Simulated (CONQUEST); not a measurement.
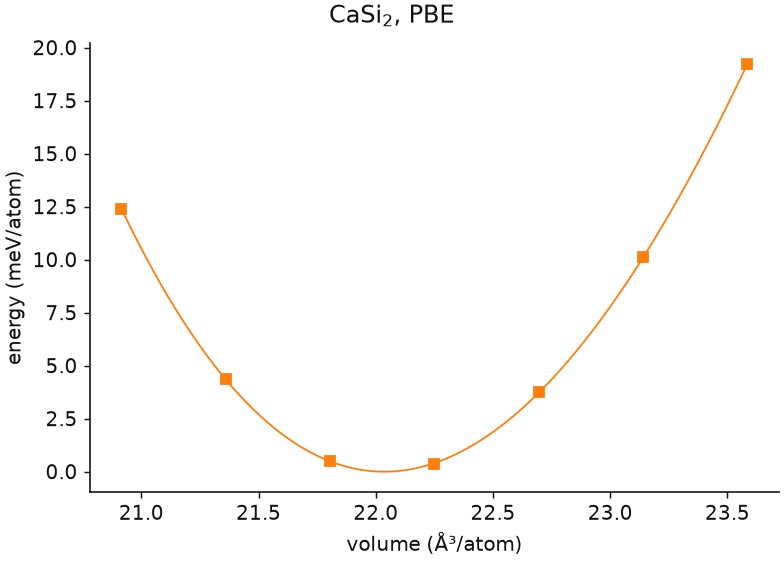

The picture above shows the energy against volume for CaSi₂, space group P-3m1 (No. 164).

Starting cell:
```
Ca Si
1.0
     3.85000    0.00000    0.00000
     0.00000    5.20000    0.00000
     0.00000    0.00000    6.66840
Ca Si
2 4
Cartesian
  0.0000 0.0000 0.0000
  1.9250 0.0000 3.3342
  0.0000 3.1200 2.2228
  1.9250 3.1200 5.5570
  0.0000 2.0800 4.4456
  1.9250 2.0800 1.1114
```

How it was computed, with CONQUEST 1.3: DFT in numerical atomic orbitals with pseudopotentials, no spin polarisation; energies at scaled volumes of the given cell, shape and fractions fixed, counted from the fit's minimum, third-order Birch-Murnaghan fit. Level: PBE.

- k mesh: 7×5×4
- occupations: Fermi–Dirac
- smearing width: 0.05 eV
- potentials: PseudoDojo NC PBE
- program settings: basis DZP, grid points 36,60,64

This calculation gives: equilibrium volume 22.04 Å³/atom and bulk modulus 63.7 GPa.

Now Ca is replaced by Ba on all its sites, which gives BaSi₂ in the same structure. How do these quantities change?

The equilibrium volume rises from 22.04 to 26.22 Å³/atom (+19 %) and the bulk modulus falls from 63.7 to 51.4 GPa (−19 %).

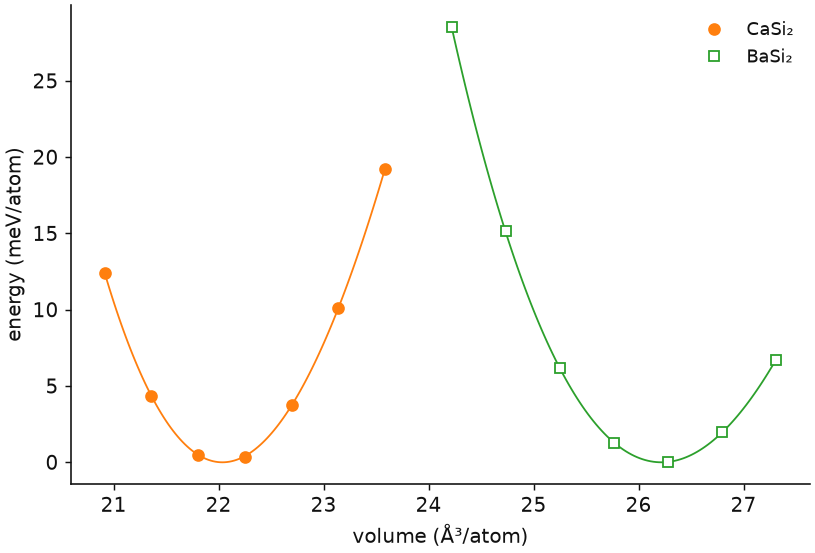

The two results together.

For both, limits of the calculation: shape and atomic fractions are frozen while scaling, which makes layered, chain and framework solids too stiff.

V0 and the bulk modulus come from third-order Birch–Murnaghan fits.

Of two timed runs behind this (PBE equation of state), the shorter took 6.1 min of wall time and the longer 8.2 min, on one thread of AMD EPYC 9R45 (Zen 5). The hosts were shared with other jobs.
